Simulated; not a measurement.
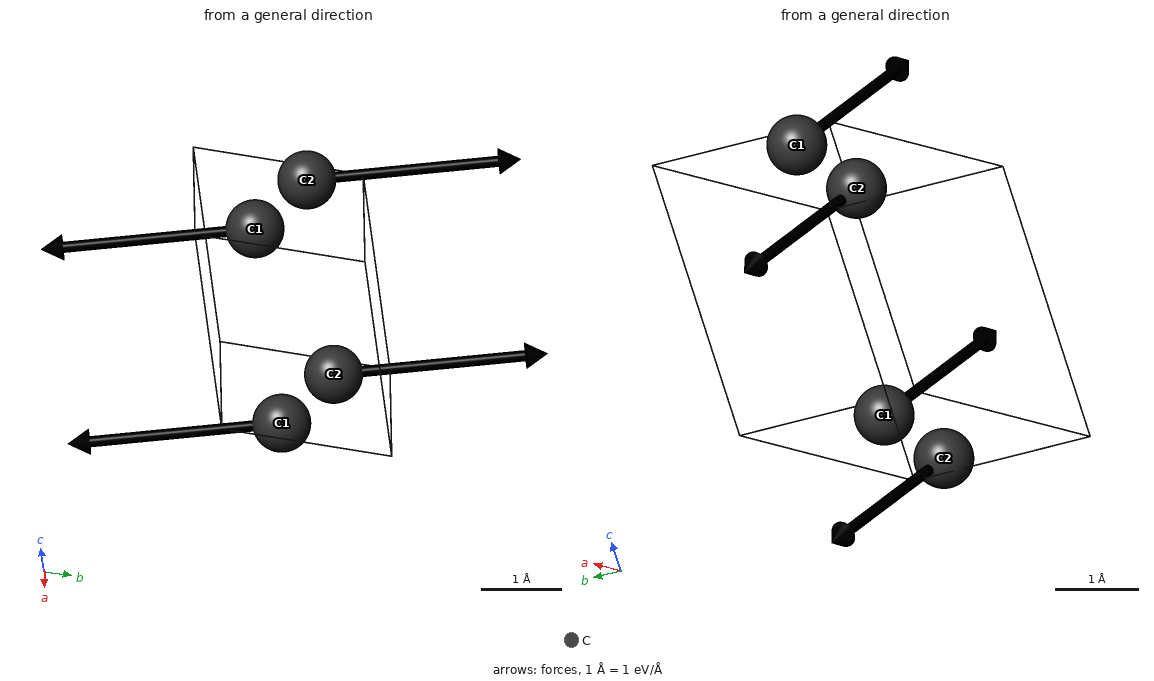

A spheres-only rendering, viewed from two general directions. The edges of the cell (the run's own, in a reduced setting) are marked. The arrows are the computed forces on the atoms.

System: C. Setup: unnamed code, DFT PBEsol, scalar-relativistic, plane waves, PAW; a cutoff energy of 420 eV, k-points about 0.22 Å⁻¹ apart, Gaussian smearing of 0.02 eV, no spin polarisation.

Question: Could this be the end point of a relaxation?

Answer: No. The atoms still feel forces of up to about 2.4 eV/Å, far above a usual threshold of 0.01 to 0.03 eV/Å.

Question: Which atom carries the strongest force?

Answer: C1 and C2, about 2.4 eV/Å.

It goes back to a structure as deposited in the Crystallography Open Database. The cell was then strained or its atoms displaced on purpose. A calculation with the program used it as input.

The PBEsol single point behind this (2 atoms in its input) needed 4.5 s on one thread (processor not recorded). The program was a development build.
